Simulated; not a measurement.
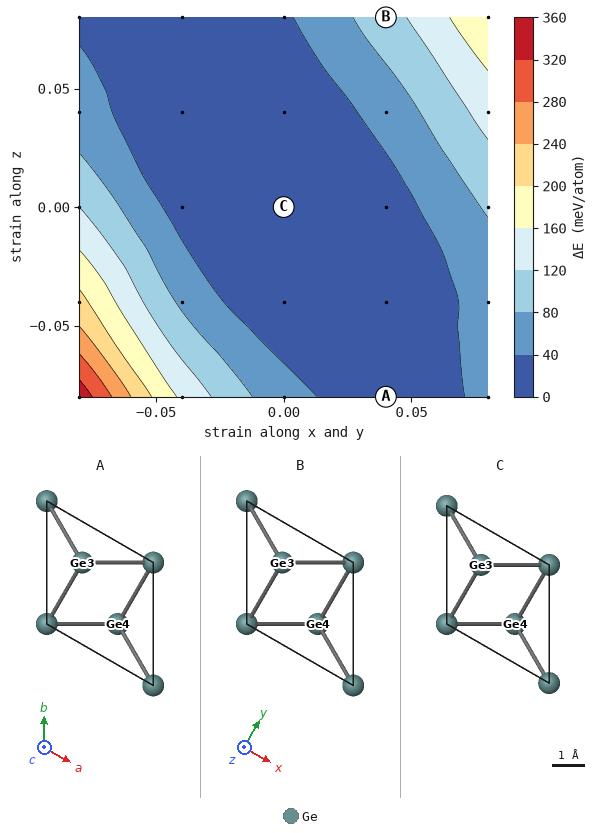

Energy scan for a crystal of Ge (P6_3/mmc), in which the cell is strained equally along x and y and separately along z, with the atoms kept at their fractional coordinates. x, y and z are the Cartesian axes of the input. The map is interpolated between the computed points (dots). The lettered frames are marked on it. Style: ball-and-stick. Shown: the cell of the calculation, along the c axis.

Computed with DFT PBEsol, scalar-relativistic, plane waves, PAW. Set-up: plane-wave cutoff 420 eV; k-point mesh 12 × 12 × 8; occupations gaussian; smearing width 0.15 eV; no spin polarisation. Energies (free energies at the smearing named) are counted from the relaxed crystal.

> Where is the lowest point of the map, and what else does it tell?

In pairs of (strain along x and y; strain along z): the lowest computed point lies at (0.000, 0.000) (0 meV/atom), the highest at (−0.080, −0.080) (345 meV/atom). The valley is tilted: raising the in-plane strain is made harder by raising the strain along z (cross term 0.83 of the geometric mean of the two curvatures). Over the ranges scanned the energy rises more along the first axis, the in-plane strain. The pressure runs from −10.1 GPa at (0.080, 0.080) to 32.4 GPa at (−0.080, −0.080). The frames lie at A (0.040, −0.080): 28 meV/atom, B (0.040, 0.080): 104 meV/atom, C (0.000, 0.000): 0 meV/atom.

The computed points:

Rows: strain along x and y; columns: strain along z; values in meV/atom.

```
        −0.080  −0.040  0.000  0.040  0.080
−0.080     345     212    120     60     31
−0.040     154      74     27      5      3
 0.000      57      12      0     10     35
 0.040      28      11     24     56    104
 0.080      44      53     85    135    197
```

Timing: 25 of the runs behind this (PBEsol single point; inputs of 4 atoms) took 3.6 to 6.9 s of wall time each (median 4.3 s), on 2 threads of Intel Xeon Platinum 8488C (Sapphire Rapids). Launch command: `dft run input.yaml --threads 2 --pin off --max-ram 5120MiB --backend cpu --events-out ev --progress --plain --runs-dir out`. The hosts were shared, so the times are rough. The program was a development build.
